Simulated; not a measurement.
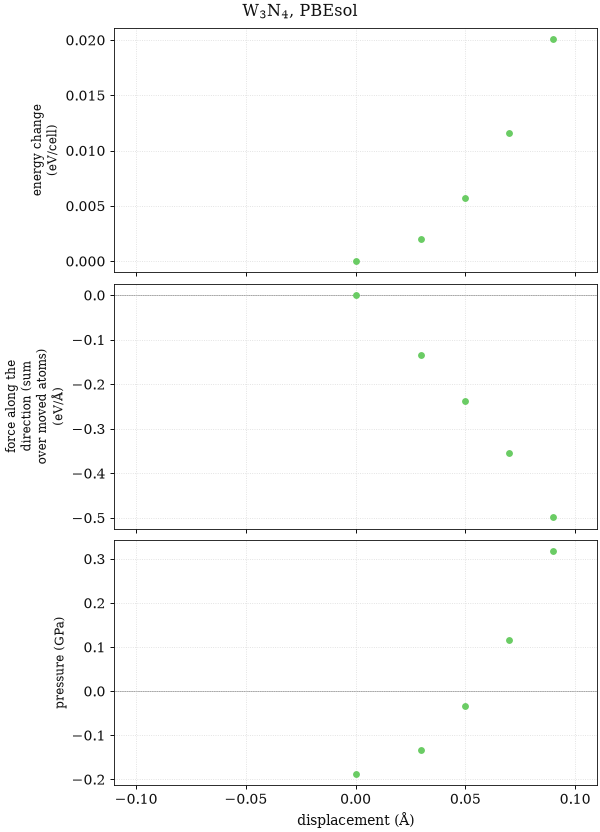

The picture above shows the energy change, force along the direction (sum over moved atoms) and pressure against displacement for W₃N₄, space group Pm-3m (No. 221).

The given structure:
```yaml
crystal:
  lattice:
    - [4.17987, 0.00000, 0.00000]
    - [0.00000, 4.17987, 0.00000]
    - [0.00000, 0.00000, 4.17987]
  atoms:
    - { symbol: W, position: [0.50000, 0.50000, 0.00000] }
    - { symbol: W, position: [0.00000, 0.50000, 0.50000] }
    - { symbol: W, position: [0.50000, 0.00000, 0.50000] }
    - { symbol: N, position: [0.50000, 0.50000, 0.50000] }
    - { symbol: N, position: [0.50000, 0.00000, 0.00000] }
    - { symbol: N, position: [0.00000, 0.50000, 0.00000] }
    - { symbol: N, position: [0.00000, 0.00000, 0.50000] }
```

How it was computed, with an electronic-structure code: one atom of a crystal moved along a line, all else fixed, by plane-wave density functional theory with PAW datasets, free energies less that of the undisturbed cell, pressure positive in compression; scalar-relativistic. Level: PBEsol, no spin polarisation.

```csv
setting,value
wave cutoff,420 eV
k mesh,10×10×10
occupations,Gaussian
smearing width,0.15 eV
k shift,"(0, 0, 0) (mesh steps)"
start,relaxed
moved atom,4
direction,"(0, 0, 1) (Cartesian unit vector)"
```

The points at displacement −0.08, −0.04, 0.02, 0.06 and 0.1 follow from computed ones by symmetry.

The points at displacement −0.10 Å, −0.08 Å, −0.06 Å, −0.04 Å, −0.02 Å, 0.02 Å, 0.04 Å, 0.06 Å, 0.08 Å and 0.10 Å are left out of the plot. What values does the calculation give there?

```csv
displacement (Å),energy change (eV/cell),force along the direction (sum over moved atoms) (eV/Å),pressure (GPa)
-0.10,0.0255,0.59,0.437
-0.08,0.0155,0.42,0.210
-0.06,0.0083,0.29,0.034
-0.04,0.0036,0.18,-0.090
-0.02,0.0009,0.09,-0.163
0.02,0.0009,-0.09,-0.163
0.04,0.0036,-0.18,-0.090
0.06,0.0083,-0.29,0.034
0.08,0.0155,-0.42,0.210
0.10,0.0255,-0.59,0.437
```

Cost: 10 of the runs behind this (PBEsol single point; inputs of 7 atoms) took 3.6 to 14 s of wall time each (median 13 s), on 2 threads of Intel Xeon at 2.7 GHz. Launch command: `dft run input.yaml --threads 2 --pin off --max-ram 5120MiB --backend cpu --events-out ev --progress --plain --runs-dir out`. The hosts were shared, so the times are rough. The program was a development build.
